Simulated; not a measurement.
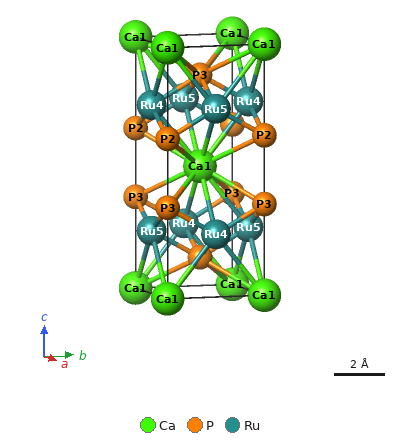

Fig. 1: The starting structure (ball-and-stick view of the cell 2 times as large as that of the calculation, set on its symmetry axes, seen slightly off an axis; atoms are numbered from 1 in the order of the input). An atom can appear more than once, as a periodic image.

CaRu2P2: geometry relaxation (part 1 of 2)

CaRu2P2 (I4/mmm, 5 atoms in the cell), computed with DFT PBEsol, scalar-relativistic, plane waves, PAW, no spin polarisation.

The structure derives from a Materials Project entry. It belongs to a series of runs on one base structure; here: volume × 1.10, shape and atoms relaxed. Figures and captions count atoms from 1; the log counts them from 0 in places.

## What the program printed
```
Engine: dft, aarch64-unknown-linux-gnu
Pseudopotentials: kind: paw
Pseudopotential: Ca, paw, valence charge 10, recommended cutoff 420 eV (normal), Ca.paw
Pseudopotential: P, paw, valence charge 5, recommended cutoff 420 eV (normal), P.paw
Pseudopotential: Ru, paw, valence charge 16, recommended cutoff 420 eV (normal), Ru.paw
Functional definition: PBEsol
  exchange = pbesol_x
  correlation = pbesol_c
Crystal: 5 atoms, lattice volume = 86.123 Å³
Basis set: ecut = 420 eV, 1677 PW (Γ), exchange–correlation on 80×80×80 points (8 copies of the dense FFT grid, shifted against one another)
Bands: 32, of which v1, the nominal top of the filled ones, is band 26 counted from 1 (25 counted from 0)
Symmetry: 16 space group operations
Space group: I4/mmm (ITA 139), of the structure as read, at distance tolerance 4.4e-5 Å
k-points: 163 of 1728
Non-local potential: Ca, projectors of the file, l = 0: 3, l = 1: 2, l = 2: 2
Non-local potential: P, projectors of the file, l = 0: 2, l = 1: 2, l = 2: 2
Non-local potential: Ru, projectors of the file, l = 0: 3, l = 1: 2, l = 2: 2, l = 3: 1
PAW form: soft (Blöchl's): semilocal exchange-correlation on the pseudo side does not see the compensation charge
PAW frozen core: Ca, regenerated for the run's functional, and the local potential with it (the file was generated under x = pbe(κ = 0.804, μ = 0.2195149727645171), c = pbe(β = 0.06672455060314922))
PAW frozen core: P, regenerated for the run's functional, and the local potential with it (the file was generated under x = pbe(κ = 0.804, μ = 0.2195149727645171), c = pbe(β = 0.06672455060314922))
PAW frozen core: Ru, regenerated for the run's functional, and the local potential with it (the file was generated under x = pbe(κ = 0.804, μ = 0.2195149727645171), c = pbe(β = 0.06672455060314922))
PAW one-centre angular grid: Ca, 110 points (default); XC on 64 Gauss nodes
PAW one-centre angular grid: P, 110 points (default); XC on 64 Gauss nodes
PAW one-centre angular grid: Ru, 590 points (default); XC on 64 Gauss nodes
Initial density: superposition of atomic densities (neutral atoms: chi_scale 0, normalization atom), corrected by the library's trained network
Initial wavefunctions: pseudopotential atomic-orbital guess
Functional: x = pbesol(κ = 0.804, μ = 0.12345679012345678), c = pbesol(β = 0.046)
SCF iter   1: F=—  HF=-14911.511176 eV  |F-HF|=—  |Δ(HF+E_count)|=         —  Δρ=5.07e-3  dr2=2.38e-2  ethr=1.77e-3  ⟨swp⟩=7.7  Hψ=24525  notcnv=0
preconditioner: auto → Kerker (q_TF=auto, 2.508 Å⁻¹)  [metal: Δε(μ)=0.038 eV  Ē_g=9.787 eV  σ=0.100 eV  W_gap=0.21  n_scr=32 (ndim 8)  ℏωp=23.3 eV  f_vac=0.000  D(μ)=1.43/eV (n_scr^D=10)]
SCF iter   2: F=—  HF=-14911.507335 eV  |F-HF|=—  |Δ(HF+E_count)|=   3.84e-3  Δρ=2.97e-3  dr2=9.79e-3  ethr=4.58e-5  ⟨swp⟩=2.6  Hψ=8736  notcnv=0  defer=9
SCF iter   3: F=—  HF=-14911.504724 eV  |F-HF|=—  |Δ(HF+E_count)|=   2.61e-3  Δρ=8.13e-4  dr2=5.75e-4  ethr=1.88e-5  ⟨swp⟩=2.0  Hψ=7263  notcnv=0  defer=10
SCF iter   4: F=—  HF=-14911.504629 eV  |F-HF|=—  |Δ(HF+E_count)|=   9.57e-5  Δρ=2.48e-4  dr2=5.10e-5  ethr=1.10e-6  ⟨swp⟩=2.2  Hψ=6896  notcnv=0  defer=10
SCF iter   5: F=—  HF=-14911.504626 eV  |F-HF|=—  |Δ(HF+E_count)|=   2.96e-6  Δρ=6.55e-5  dr2=7.40e-6  ethr=9.80e-8  ⟨swp⟩=2.1  Hψ=7426  notcnv=0  defer=11
SCF iter   6: F=—  HF=-14911.504625 eV  |F-HF|=—  |Δ(HF+E_count)|=   1.04e-6  Δρ=2.52e-5  dr2=1.06e-6  ethr=1.42e-8  ⟨swp⟩=2.2  Hψ=7388  notcnv=0  defer=11
SCF iter   7: F=-14911.504624 eV  HF=-14911.504625 eV  |F-HF|=1.59e-8  |Δ(HF+E_count)|=   2.50e-7  Δρ=4.18e-6  dr2=2.24e-8  ethr=1.92e-10  ⟨swp⟩=13.2  Hψ=41318  notcnv=0
SCF 1 converged in 7 iterations: F = -14911.504624 eV  dr2 = 2.24e-8
  Residual-converged pass: ⟨swp⟩=1.1  Hψ=5881  notcnv=0  max |occ|·‖R‖ = 7.1e-9 eV (tolerance 1.0e-8 eV)  dr2=2.24e-8  dr2_onsite=4.98e-10  max |Δocc| = 1.0e-11
  greatest PAW one-centre occupation: 0.999 electrons in one spin orbital (limit 2), on the Ru atom at site 4 (counted from 0), in its partial waves of l = 0
relax step   1: F+E_penalty+E_count = -14911.50462449 eV  Δ(F+E_penalty+E_count) = +0.000e0 eV  max|allowed force component| = 4.711e-1 eV/Å  Δτ_max = 0.0000 Å  P = -9.902 GPa  Ω = 86.123 Å³  fix = [volume]  reactions: volume -9.902 GPa  (7 SCF iters, dr2 threshold 1.00e-7 eV, accepted)
Basis set: ecut = 420 eV, 1685 PW (Γ), exchange–correlation on 80×80×80 points (8 copies of the dense FFT grid, shifted against one another)
Initial density: handed on by an earlier stage of this run
Initial wavefunctions: those handed on with the density
iter 1 solved again at ethr=5.58e-6 eV; its pass at ethr=3.10e-3 eV (dr2=2.90e-3 eV) is discarded
SCF iter   1: F=—  HF=-14911.530711 eV  |F-HF|=—  |Δ(HF+E_count)|=         —  Δρ=1.85e-3  dr2=3.07e-3  ethr=5.58e-6  ⟨swp⟩=2.0  Hψ=31889  notcnv=0
preconditioner: auto → Kerker (q_TF=auto, 2.508 Å⁻¹)  [metal: Δε(μ)=0.048 eV  Ē_g=9.842 eV  σ=0.100 eV  W_gap=0.26  n_scr=32 (ndim 8)  ℏωp=23.3 eV  f_vac=0.000  D(μ)=1.46/eV (n_scr^D=10)]
SCF iter   2: F=—  HF=-14911.530215 eV  |F-HF|=—  |Δ(HF+E_count)|=   4.96e-4  Δρ=1.06e-3  dr2=1.16e-3  ethr=5.58e-6  ⟨swp⟩=1.1  Hψ=5241  notcnv=0
SCF iter   3: F=—  HF=-14911.529918 eV  |F-HF|=—  |Δ(HF+E_count)|=   2.97e-4  Δρ=1.45e-4  dr2=3.40e-5  ethr=2.22e-6  ⟨swp⟩=2.0  Hψ=7351  notcnv=0
SCF iter   4: F=—  HF=-14911.529912 eV  |F-HF|=—  |Δ(HF+E_count)|=   6.13e-6  Δρ=4.85e-5  dr2=2.21e-6  ethr=6.55e-8  ⟨swp⟩=2.0  Hψ=7052  notcnv=0
iter 5 did not close the SCF: its close was put off for the readings that it lacked (scf_convergence_deferred on its scf_iter line)
SCF iter   5: F=-14911.529912 eV  HF=-14911.529912 eV  |F-HF|=3.42e-8  |Δ(HF+E_count)|=   1.27e-7  Δρ=8.14e-6  dr2=7.78e-8  ethr=4.25e-9  ⟨swp⟩=2.5  Hψ=7863  notcnv=0
SCF iter   6: F=-14911.529912 eV  HF=-14911.529912 eV  |F-HF|=1.42e-9  |Δ(HF+E_count)|=   8.69e-9  Δρ=2.14e-6  dr2=4.34e-9  ethr=1.50e-10  ⟨swp⟩=9.3  Hψ=36757  notcnv=0
SCF 2 converged in 6 iterations: F = -14911.529912 eV  dr2 = 4.34e-9
relax step   2: F+E_penalty+E_count = -14911.52991196 eV  Δ(F+E_penalty+E_count) = -2.529e-2 eV  max|allowed force component| = 1.931e-1 eV/Å  Δτ_max = 0.0253 Å  P = -8.179 GPa  Ω = 86.123 Å³  energy of the carried Pulay correction = -2.704e-18 eV  fix = [volume]  reactions: volume -8.179 GPa  (6 SCF iters, dr2 threshold 5.00e-7 eV, accepted)
iter 1 solved again at ethr=8.25e-6 eV; its pass at ethr=3.10e-3 eV (dr2=4.29e-3 eV) is discarded
SCF iter   1: F=—  HF=-14911.539067 eV  |F-HF|=—  |Δ(HF+E_count)|=         —  Δρ=2.00e-3  dr2=4.46e-3  ethr=8.25e-6  ⟨swp⟩=2.0  Hψ=32077  notcnv=0
preconditioner: auto → Kerker (q_TF=auto, 2.508 Å⁻¹)  [metal: Δε(μ)=0.014 eV  Ē_g=9.884 eV  σ=0.100 eV  W_gap=0.08  n_scr=32 (ndim 8)  ℏωp=23.3 eV  f_vac=0.000  D(μ)=1.47/eV (n_scr^D=10)]
SCF iter   2: F=—  HF=-14911.538293 eV  |F-HF|=—  |Δ(HF+E_count)|=   7.74e-4  Δρ=1.15e-3  dr2=1.69e-3  ethr=8.25e-6  ⟨swp⟩=1.1  Hψ=5237  notcnv=0
SCF iter   3: F=—  HF=-14911.537827 eV  |F-HF|=—  |Δ(HF+E_count)|=   4.65e-4  Δρ=1.68e-4  dr2=4.81e-5  ethr=3.24e-6  ⟨swp⟩=2.0  Hψ=7434  notcnv=0
SCF iter   4: F=—  HF=-14911.537818 eV  |F-HF|=—  |Δ(HF+E_count)|=   9.57e-6  Δρ=5.29e-5  dr2=2.98e-6  ethr=9.25e-8  ⟨swp⟩=2.0  Hψ=7092  notcnv=0
iter 5 did not close the SCF: its close was put off for the readings that it lacked (scf_convergence_deferred on its scf_iter line)
SCF iter   5: F=-14911.537817 eV  HF=-14911.537817 eV  |F-HF|=6.57e-8  |Δ(HF+E_count)|=   2.26e-7  Δρ=9.12e-6  dr2=1.30e-7  ethr=5.73e-9  ⟨swp⟩=2.6  Hψ=7774  notcnv=0
SCF iter   6: F=-14911.537817 eV  HF=-14911.537817 eV  |F-HF|=2.26e-9  |Δ(HF+E_count)|=   1.96e-8  Δρ=2.59e-6  dr2=7.68e-9  ethr=2.50e-10  ⟨swp⟩=9.7  Hψ=37711  notcnv=0
SCF 3 converged in 6 iterations: F = -14911.537817 eV  dr2 = 7.68e-9
relax step   3: F+E_penalty+E_count = -14911.53781741 eV  Δ(F+E_penalty+E_count) = -7.905e-3 eV  max|allowed force component| = 1.041e-2 eV/Å  Δτ_max = 0.0194 Å  P = -6.436 GPa  Ω = 86.123 Å³  energy of the carried Pulay correction = -8.112e-18 eV  fix = [volume]  reactions: volume -6.436 GPa  (6 SCF iters, dr2 threshold 5.00e-7 eV, accepted)
iter 1 solved again at ethr=9.88e-9 eV; its pass at ethr=3.10e-3 eV (dr2=5.14e-6 eV) is discarded
SCF iter   1: F=—  HF=-14911.537829 eV  |F-HF|=—  |Δ(HF+E_count)|=         —  Δρ=7.13e-5  dr2=4.56e-6  ethr=9.88e-9  ⟨swp⟩=3.0  Hψ=27211  notcnv=0
preconditioner: auto → Kerker (q_TF=auto, 2.508 Å⁻¹)  [metal: Δε(μ)=0.026 eV  Ē_g=9.882 eV  σ=0.100 eV  W_gap=0.14  n_scr=32 (ndim 8)  ℏωp=23.3 eV  f_vac=0.000  D(μ)=1.47/eV (n_scr^D=10)]
SCF iter   2: F=—  HF=-14911.537828 eV  |F-HF|=—  |Δ(HF+E_count)|=   1.29e-6  Δρ=3.97e-5  dr2=1.56e-6  ethr=8.77e-9  ⟨swp⟩=1.1  Hψ=5288  notcnv=0
SCF iter   3: F=—  HF=-14911.537827 eV  |F-HF|=—  |Δ(HF+E_count)|=   4.41e-7  Δρ=5.68e-6  dr2=7.23e-8  ethr=3.00e-9  ⟨swp⟩=2.0  Hψ=7041  notcnv=0
iter 4 did not close the SCF: its close was put off for the readings that it lacked (scf_convergence_deferred on its scf_iter line)
SCF iter   4: F=-14911.537827 eV  HF=-14911.537827 eV  |F-HF|=1.19e-9  |Δ(HF+E_count)|=   2.18e-8  Δρ=2.30e-6  dr2=4.17e-9  ethr=1.39e-10  ⟨swp⟩=2.0  Hψ=7121  notcnv=0
iter 5 did not close the SCF: its close was put off for the readings that it lacked (scf_convergence_deferred on its scf_iter line)
SCF iter   5: F=-14911.537827 eV  HF=-14911.537827 eV  |F-HF|=2.91e-10  |Δ(HF+E_count)|=  6.15e-10  Δρ=6.06e-7  dr2=4.41e-10  ethr=8.03e-12  ⟨swp⟩=2.0  Hψ=9270  notcnv=0
SCF iter   6: F=-14911.537827 eV  HF=-14911.537827 eV  |F-HF|=1.27e-11  |Δ(HF+E_count)|=  4.37e-11  Δρ=1.41e-7  dr2=2.22e-11  ethr=1.00e-12  ⟨swp⟩=6.2  Hψ=29432  notcnv=0
SCF 4 converged in 6 iterations: F = -14911.537827 eV  dr2 = 2.22e-11
relax step   4: F+E_penalty+E_count = -14911.53782732 eV  Δ(F+E_penalty+E_count) = -9.910e-6 eV  max|allowed force component| = 2.493e-3 eV/Å  Δτ_max = 0.0010 Å  P = -6.367 GPa  Ω = 86.123 Å³  energy of the carried Pulay correction = -1.082e-17 eV  fix = [volume]  reactions: volume -6.367 GPa  (6 SCF iters, accepted)
Initial wavefunctions: pseudopotential atomic-orbital guess (no wavefunctions were taken with the density)
iter 1 solved again at ethr=1.24e-6 eV; its pass at ethr=3.10e-3 eV (dr2=6.46e-4 eV) is discarded
SCF iter   1: F=—  HF=-14911.537792 eV  |F-HF|=—  |Δ(HF+E_count)|=         —  Δρ=4.33e-5  dr2=1.25e-7  ethr=1.24e-6  ⟨swp⟩=3.0  Hψ=37656  notcnv=0
eigensolver tolerance schedule: the retry pair's looser diagonalisation over-reported the residual by 5175.78 of it (diagonalisation noise at an unbounded share of the residual, at the tolerance the schedule requests for it); recorded, not acted on — ethr = c·dr2/N_el stays at c = 1.0e-1
SCF iter   2: F=—  HF=-14911.537791 eV  |F-HF|=—  |Δ(HF+E_count)|=   1.20e-6  Δρ=2.18e-5  dr2=2.86e-8  ethr=2.40e-10  ⟨swp⟩=3.1  Hψ=11169  notcnv=0
SCF iter   3: F=—  HF=-14911.537791 eV  |F-HF|=—  |Δ(HF+E_count)|=   4.75e-7  Δρ=2.12e-6  dr2=4.25e-10  ethr=5.49e-11  ⟨swp⟩=2.4  Hψ=9421  notcnv=0
iter 4 did not close the SCF: its close was put off for the readings that it lacked (scf_convergence_deferred on its scf_iter line)
SCF iter   4: F=-14911.537791 eV  HF=-14911.537791 eV  |F-HF|=1.09e-11  |Δ(HF+E_count)|=   3.46e-9  Δρ=2.29e-7  dr2=3.29e-11  ethr=1.00e-12  ⟨swp⟩=2.6  Hψ=9550  notcnv=0
iter 5 did not close the SCF: its close was put off for the readings that it lacked (scf_convergence_deferred on its scf_iter line)
SCF iter   5: F=-14911.537791 eV  HF=-14911.537791 eV  |F-HF|=3.64e-12  |Δ(HF+E_count)|=    0.00e0  Δρ=4.66e-8  dr2=5.67e-12  ethr=1.00e-12  ⟨swp⟩=1.1  Hψ=5236  notcnv=0
iter 6 did not close the SCF: its close was put off for the readings that it lacked (scf_convergence_deferred on its scf_iter line)
SCF iter   6: F=-14911.537791 eV  HF=-14911.537791 eV  |F-HF|=3.64e-12  |Δ(HF+E_count)|=    0.00e0  Δρ=1.36e-8  dr2=3.59e-13  ethr=1.00e-12  ⟨swp⟩=1.2  Hψ=5243  notcnv=0
iter 7 did not close the SCF: its close was put off for the readings that it lacked (scf_convergence_deferred on its scf_iter line)
SCF iter   7: F=-14911.537791 eV  HF=-14911.537791 eV  |F-HF|=5.46e-12  |Δ(HF+E_count)|=  1.82e-12  Δρ=2.87e-9  dr2=5.66e-15  ethr=1.00e-12  ⟨swp⟩=1.1  Hψ=5237  notcnv=0
SCF iter   8: F=-14911.537791 eV  HF=-14911.537791 eV  |F-HF|=1.82e-12  |Δ(HF+E_count)|=  3.64e-12  Δρ=7.84e-10  dr2=5.92e-16  ethr=1.00e-12  ⟨swp⟩=4.8  Hψ=20333  notcnv=0
SCF 5 converged in 8 iterations: F = -14911.537791 eV  dr2 = 5.92e-16
relax step   5: F+E_penalty+E_count = -14911.53779131 eV  Δ(F+E_penalty+E_count) = +3.601e-5 eV  max|allowed force component| = 2.629e-3 eV/Å  Δτ_max = 0.0000 Å  P = -6.363 GPa  Ω = 86.123 Å³  fix = [volume]  reactions: volume -6.363 GPa  stress off target by 9.12e-3 GPa on what of the cell is left free  SCF on the basis re-selected at this cell (its energy is not comparable with the rows above)  (8 SCF iters)
```

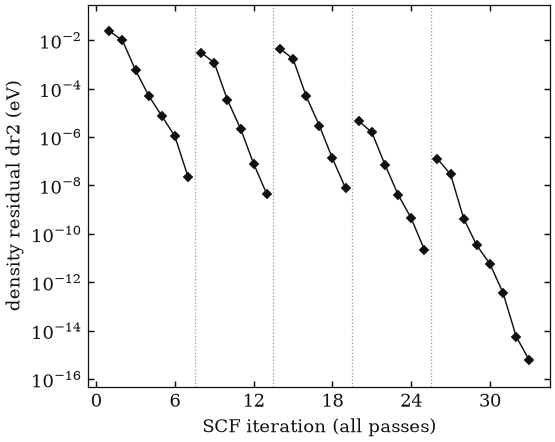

Fig. 2: Convergence of the self-consistent field: density residual dr2 against the SCF iteration. The dotted lines part the SCF passes of the relaxation: geometry steps, rejected trials and re-solves on a re-selected basis. The 5 passes take 6 to 8 iterations each, 33 in all.

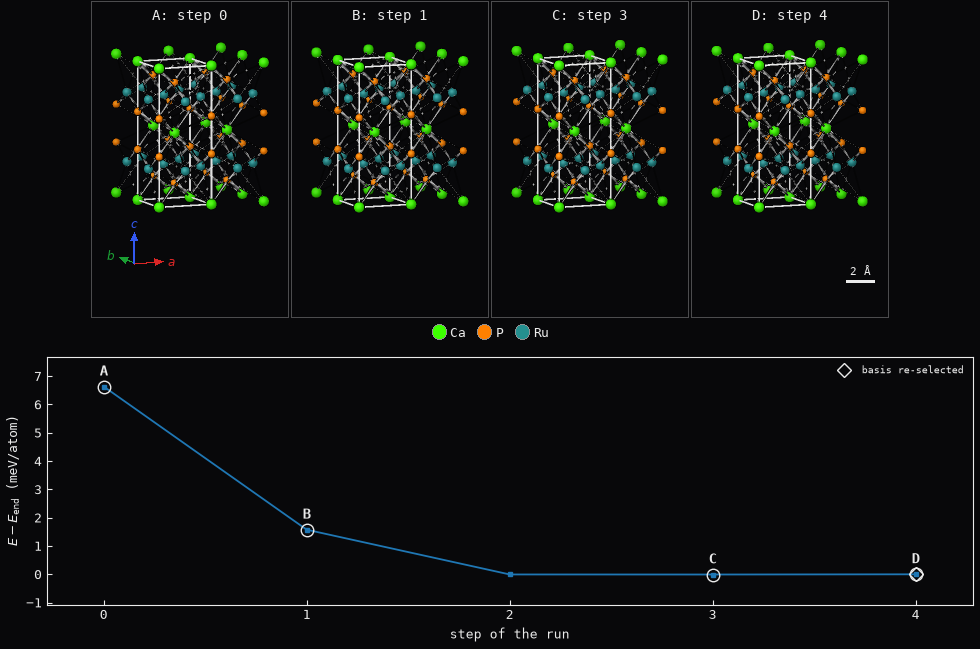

Fig. 3: Frames of the relaxation (ball-and-stick view of the cell 2 times as large as that of the calculation, set on its symmetry axes, repeated 2 × 2 × 1, seen slightly off an axis) above the curves, on which the letters mark them (the first geometry is step 0 here and step 1 in the log).

The PBEsol fixed-volume relaxation behind this (5 atoms in its input) needed 82 s (wall time) on 2 threads of Arm Neoverse V1, with a peak memory of 0.65 GiB. Launch command: `dft run input.yaml --threads 2 --pin off --max-ram 5120MiB --backend cpu --events-out ev --progress --plain --runs-dir out`. The host was shared, and the program was a development build.
